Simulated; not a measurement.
**Ca2NiN2: densities and their changes**

Space group I4/mmm; not relaxed (largest force 0.4 eV/Å); spin-polarised. Net moment 1.9 μB in the 5-atom cell of the calculation; other magnetic orders weren't tried.

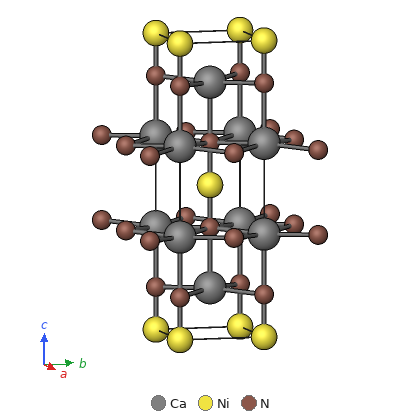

The conventional cell.

Input file:

```
crystal:
  lattice:
    - [-1.78603, 1.78603, 6.097265]
    - [1.78603, -1.78603, 6.097265]
    - [1.78603, 1.78603, -6.097265]
  atoms:
    - { symbol: Ca, position: [0.34681, 0.34681, 0.0] }
    - { symbol: Ca, position: [0.65319, 0.65319, 0.0] }
    - { symbol: Ni, position: [0.0, 0.0, 0.0], spin: 2.0 }
    - { symbol: "N", position: [0.14331, 0.14331, 0.0] }
    - { symbol: "N", position: [0.85669, 0.85669, 0.0] }
magnetization:
  spin_polarized: true
basis:
  ecutwfc: 420
  fft_grid_basis: typed
kpoints:
  mp_grid: { grid: [10, 10, 10] }
hamiltonian:
  xc: pbe
scf:
  occupations: { method: gaussian, width: 0.05 }
output:
  forces: true
  stress: true
  eigenvalues: true
  bader: true
  write_density: true
  volumetric_format: npy
  populations: true
  elf: true
```

Launched as:

```sh
dft run input.yaml --threads 2 --pin off --max-ram 4096MiB --backend cpu --events-out ev --progress --plain --runs-dir out
```

The picture shows the conventional cell (a = 3.57 Å, b = 3.57 Å, c = 12.19 Å, α = 90.00°, β = 90.00°, γ = 90.00°).

Theory: DFT PBE, scalar-relativistic, plane waves, PAW.

Core electrons are frozen (PAW), so the maps are meaningful between the atoms, not at the nuclei.

Part 1: Bonding charge

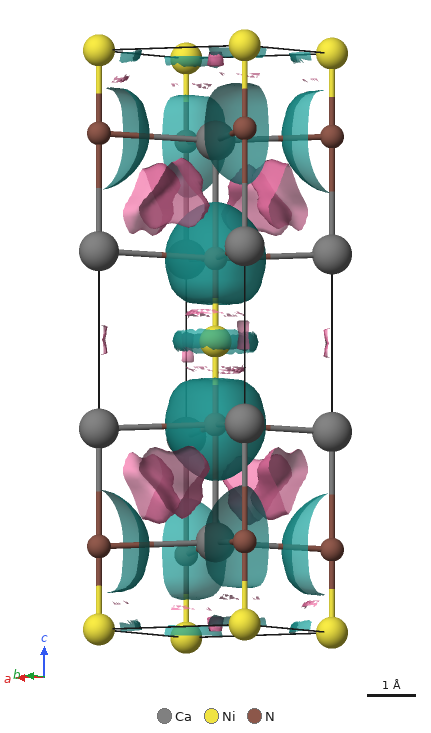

Deformation density (self-consistent density less superposed neutral spherical atoms): teal surfaces at +0.04 and pink ones at −0.04 e/Å³, in the conventional cell seen at an oblique angle (the regions close to the nuclei are left out). Cores are masked to 1.0 Å (Ca), 0.8 Å (Ni) and 0.6 Å (N).

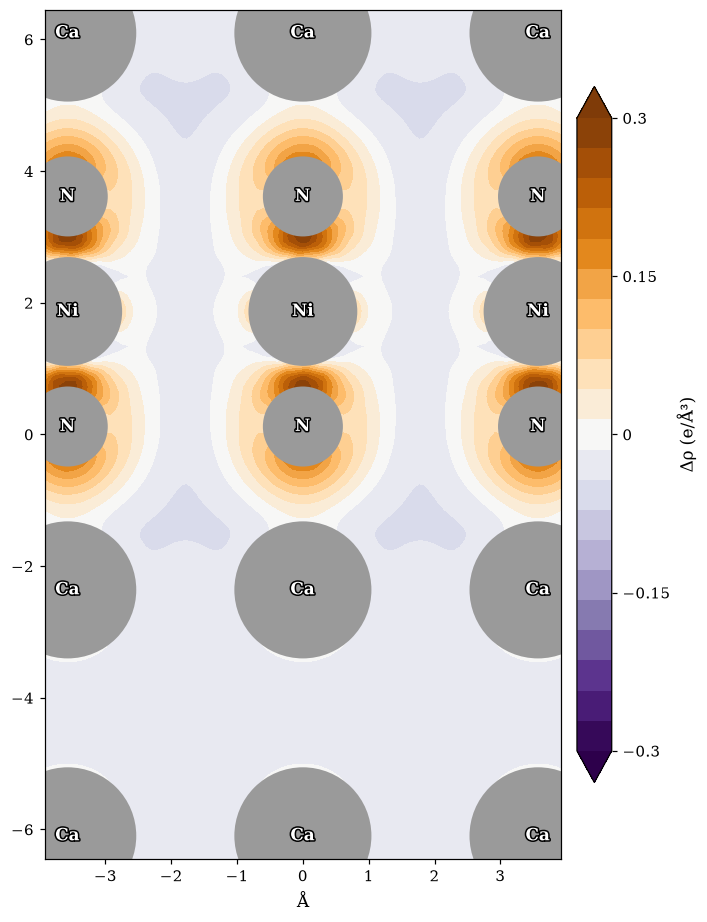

Second picture: a map on the (100) plane of the conventional cell, with grey discs over the atomic cores.

Q: Read the map: where is density gained and where lost?

A: N–Ni (1.75 Å): Δρ is +0.14 e/Å³ at the midpoint (close to a masked core, so read it with care). Ca–N (2.48 Å): Δρ is +0.03 e/Å³ at the midpoint (close to a masked core, so read it with care). Ca–Ni (3.14 Å): Δρ is −0.007 e/Å³ at the midpoint (this contact isn't in the plane drawn). Ca–Ca (3.46 Å): Δρ is −0.03 e/Å³ at the midpoint (this contact isn't in the plane drawn). Over the whole cell, outside the masked cores, the largest gain, 0.29 e/Å³, lies 0.7 Å from a nitrogen nucleus and 1.0 Å from a nickel one, and the largest loss, 0.05 e/Å³, lies 2.1 Å from a calcium nucleus and 2.2 Å from a nitrogen one. In all about 0.26 e an atom is rearranged against the free atoms. Bader charges: Ca +1.43, Ni +0.25 and N −1.55 e.

Part 2: States by energy

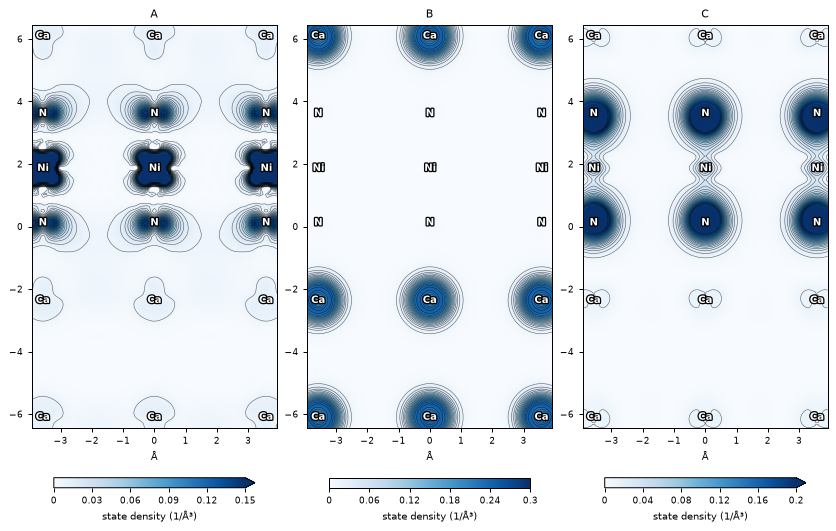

Ca2NiN2: densities of the states in three energy windows, on the (100) plane of the conventional cell.

Q: Match the panels to the energy ranges (zero at the Fermi level): −21.0 to −20.5 eV, −13.9 to −12.1 eV and −0.25 to +0.25 eV.

A: Panel A: −0.25 to +0.25 eV, the states at the Fermi level, mainly Ni 3d (50 %) and N 2p (45 %).
Panel B: −21.0 to −20.5 eV, a separate group of bands (semicore or deep states), mainly Ca 3p (over 95 %).
Panel C: −13.9 to −12.1 eV, a separate group of bands (semicore or deep states), mainly N 2s (80 %).
The characters are Löwdin shares on a minimal set of atomic orbitals.

Part 3: Change of volume

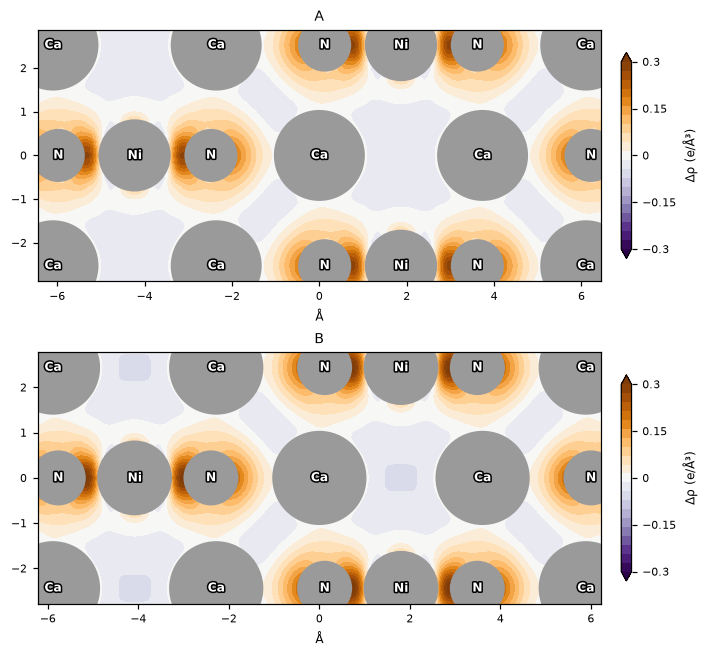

Ca2NiN2: deformation density on the (110) plane of the conventional cell at two volumes, with the same fractional coordinates and one colour scale. Grey discs cover the cores. Panel B has 90 % of the volume of panel A.

Q: What changes between the database cell and the scaled one?

A: From A to B, Ca–Ni goes from 3.14 to 3.03 Å, and Δρ at its midpoint from −0.007 to −0.008 e/Å³. The pressure is 0 GPa in A and 14 GPa in B. Bader charges in A: Ca +1.43, Ni +0.25 and N −1.55 e; in B: Ca +1.39, Ni +0.26 and N −1.52 e. The rearranged charge is 0.26 e an atom in A and 0.25 e in B. The net moment is 1.93 μB a cell in A and 1.81 μB in B. The scaled cell isn't relaxed: forces reach 1.7 eV/Å.

Part 4: Taking out a sublattice

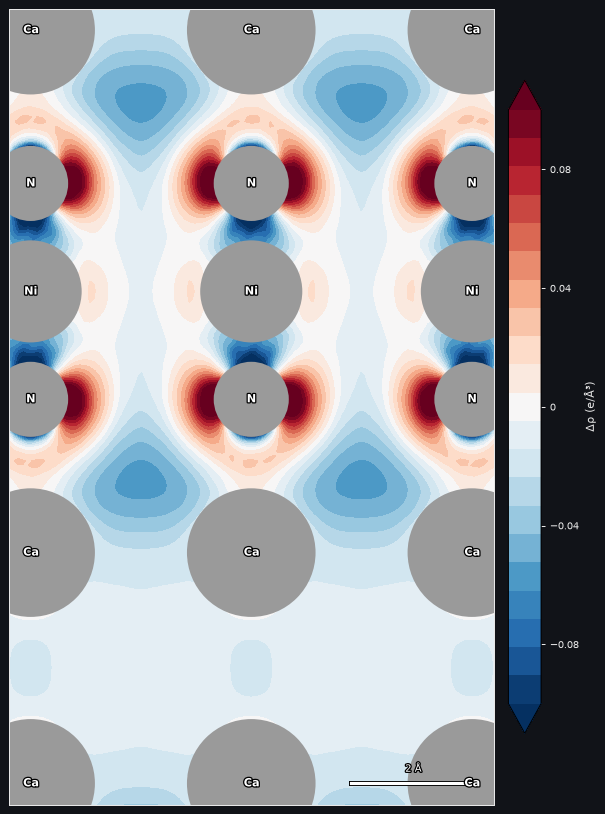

Density of the crystal less the densities of its Ca sublattice and of the rest (Ni and N), each computed alone with the atoms in place (the rest with spin, the Ca sublattice without): a map on the (100) plane of the conventional cell, with grey discs over the atomic cores. Cores are masked to 1.0 Å (Ca), 0.8 Å (Ni) and 0.6 Å (N).

Q: How does charge move when the Ca sublattice is put in?

A: Over the whole cell, outside the masked cores, the largest gain lies at the edge of the masked core of N, and the largest loss, 0.11 e/Å³, lies 0.7 Å from a nitrogen nucleus and 1.0 Å from a nickel one. About 0.5 e is rearranged for each Ca atom. By Bader's partition Ca carries +1.43 e, so it gives electrons to the rest.

Q: What is E(crystal) − E(Ca sublattice) − E(rest) for each Ca atom?

A: E(crystal) − E(Ca sublattice) − E(rest) is −6.7 eV for each Ca atom (negative: bound). The references are the frozen sublattices, not the elements, so this isn't a formation energy. A moment in a sublattice run without spin would make it less negative.

Part 5: Putting it together

Charge passes from Ca (Pauling electronegativity 1.00, the largest loss an atom) to N (3.04, the largest gain), the direction that the scale predicts; the Bader charges fall short of whole formal charges, as they usually do. The two pressures give a mean stiffness −ΔP/Δln V of about 126 GPa over this range, with the atoms held at their fractional positions.

Run times: 30 s (base cell), 9.3 s (state densities), 32 s (scaled cell), 20 s (the rest) and 8.2 s (sublattice Ca), on 2 threads of Intel(R) Xeon(R) 6975P-C (Granite Rapids), on a shared host.
